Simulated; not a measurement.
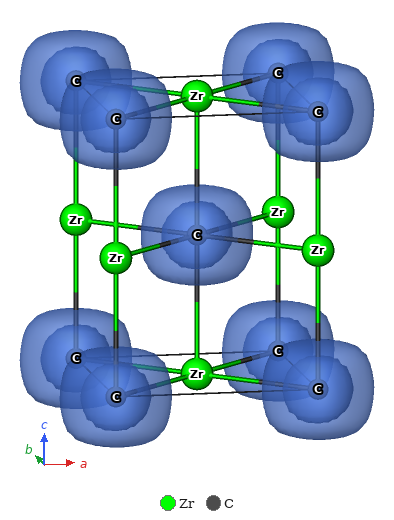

*ZrC. Isosurface of the ELF at 0.75 (blue), seen slightly off an axis. Only the valence region is drawn (cores and ρ < 0.01 e/Å³ removed). Sticks mark near contacts.*

Space group I4/mmm; changed on purpose from its base cell (equal xx and yy strain of +3 %, PAW files); computed pressure about −16 GPa in this cell.

These are results of DFT, PBEsol, PAW with the program's default frozen-core files, scalar-relativistic, not measurements.

Input

```
crystal:
  lattice:
    - [0.0, 2.4207163, 2.35021]
    - [2.4207163, 0.0, 2.35021]
    - [2.4207163, 2.4207163, 0.0]
  atoms:
    - { symbol: Zr, position: [0.5, 0.5, 0.5] }
    - { symbol: C, position: [0.0, 0.0, 0.0] }
kpoints:
  mp_grid: { grid: [15, 15, 15] }
scf:
  occupations: { method: fermi_dirac, width: 0.05 }
hamiltonian:
  xc: pbesol
  pseudopotentials: { kind: paw }
output:
  forces: true
  stress: true
  eigenvalues: true
  efg: { contact_densities: true }
  write_density: true
  write_potential: true
  elf: true
  volumetric_format: npy
```

Command:

```sh
dft run input.yaml --threads 1 --pin off --max-ram 3072MiB --backend cpu --events-out ev --progress --plain --runs-dir out
```

Below, planes, directions and counts refer to the conventional cell (a = 3.42 Å, b = 3.42 Å, c = 4.70 Å, α = 90.00°, β = 90.00°, γ = 90.00°).

### What do the ELF domains correspond to?

The ELF exceeds this value in two regions wrapped around C (the valence shell of each), counted in one cell of 4 atoms. Any copies at cell faces, edges or corners count once.

Values along some short contacts:
Zr–C (2.35 Å): the ELF peaks at about 0.80 in the valence shell of C, 0.7 Å from its nucleus, and is about 0.25 at the midpoint (no localised pair shows between them). Zr–C (2.42 Å): the ELF peaks at about 0.80 in the valence shell of C, 0.7 Å from its nucleus, and is about 0.25 at the midpoint: no shared electron pair shows on this line.

### Metal or insulator at this level of theory?

It is metallic or semimetallic at this level of theory: no gap opens.

The run behind this (2 atoms in its input) took 13 s on one thread of Arm Neoverse N1, with a peak memory of 0.41 GiB. The host was shared, and the program was a development build.
